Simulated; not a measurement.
System: zincblende InP, space group F-43m, 2 atoms in the primitive cell.

Space group F-43m (No. 216). a = 5.861 Å, b = 5.861 Å, c = 5.861 Å, α = 90.00°, β = 90.00°, γ = 90.00°
```tsv
atom	site	symmetry	x	y	z
In	4a	-43m	0.0000	0.0000	0.0000
P	4c	-43m	0.2500	0.2500	0.2500
```

Level of theory: PBE, built-in PAW, no spin polarisation, no spin-orbit coupling, 8×8×8 k mesh, 420 eV cutoff, Fermi-Dirac smearing of 0.05 eV.

Predict the main features of the band structure and density of states. The path is Γ–X–W–K–Γ–L–U–W–L–K|U–X.

A semiconductor. The gap along this path is 0.72 eV and direct: both edges lie at Γ. Three bands meet at the valence-band top at Γ: it is triply degenerate (spin aside). The top valence band spans 2.9 eV and the lowest conduction band 3.6 eV. The direct gaps are 4.08 eV at X, 4.30 eV at K and 7.20 eV at W.

Spin-orbit coupling is left out, which matters for In. LDA, GGA and most meta-GGA functionals understate gaps. The cell is at 3 GPa in this functional.

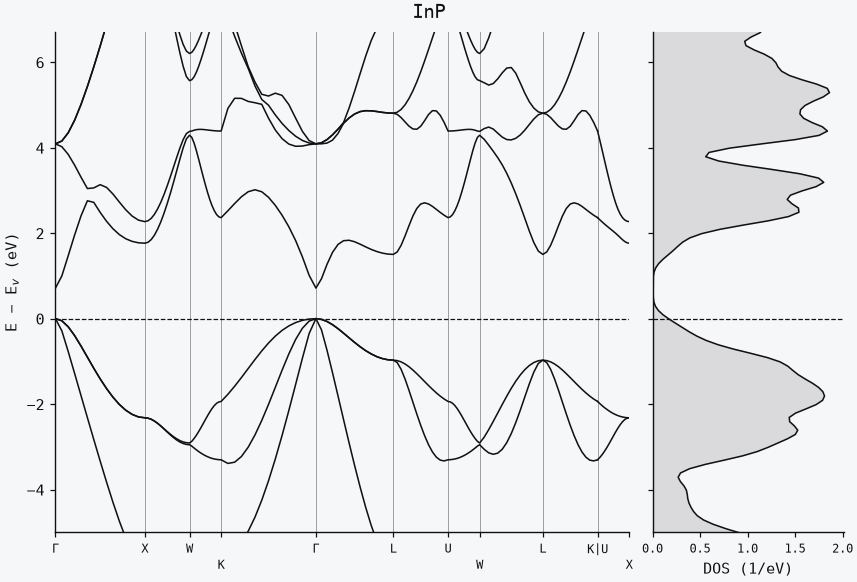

Band structure and density of states. Energies are counted from the top of the valence band. The DOS curve is built from the levels of the k mesh with Gaussians 0.55 eV wide, which also blur the band edges; ripples of that width can come from the mesh.

Time and hardware: the PBE band structure behind this (2 atoms in its input) took 3.4 s of wall time on 2 threads of Arm Neoverse V2, with a peak memory of 0.31 GiB. Command: `dft run input.yaml --threads 2 --pin off --max-ram 5632MiB --backend cpu --events-out ev --progress --plain --runs-dir out`. The host was shared, so the time is rough. The program was a development build.
